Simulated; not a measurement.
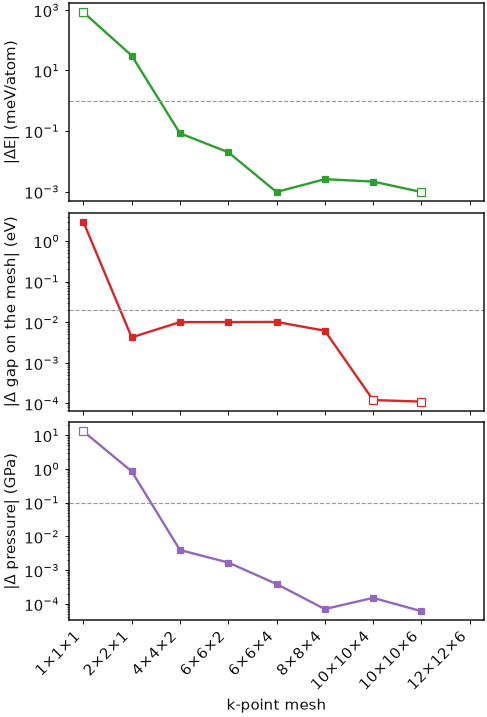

Convergence test: the k-point mesh is varied and all else is held.
- system: H (Cmcm, 4 atoms in the cell)
- method: DFT r2SCAN, scalar-relativistic, plane waves, PAW; cutoff 500 eV, Gaussian smearing of 0.02 eV
ΔE is the free energy less its value at the densest setting, 12×12×6.
Dashed lines or grey bands mark the tolerance: 1 meV/atom, 0.02 eV and 0.1 GPa.
On logarithmic panels, open markers lie below the reference value and filled ones above.

**What is enough for the free energy to 1 meV/atom?**

The free energy is within 1 meV/atom of the densest setting's value from 4×4×2 on. It is off by 840 meV/atom at 1×1×1 and 31 meV/atom at 2×2×1. The system has a gap, so the error falls steeply with the mesh.

**And the gap on the mesh, to 0.02 eV?**

The gap on the mesh is within 0.02 eV of the densest setting's value from 2×2×1 on. It is off by 3 eV at 1×1×1.

**How does the pressure behave (tolerance 0.1 GPa)?**

The pressure is within 0.1 GPa of the densest setting's value from 4×4×2 on. It is off by 13 GPa at 1×1×1 and 0.84 GPa at 2×2×1.

Run times: 9 timed runs behind this (r2SCAN single point; inputs of 4 atoms) took 0.37 to 2.4 s of wall time each (median 0.96 s), on 2 threads (processor not recorded). The program was a development build.
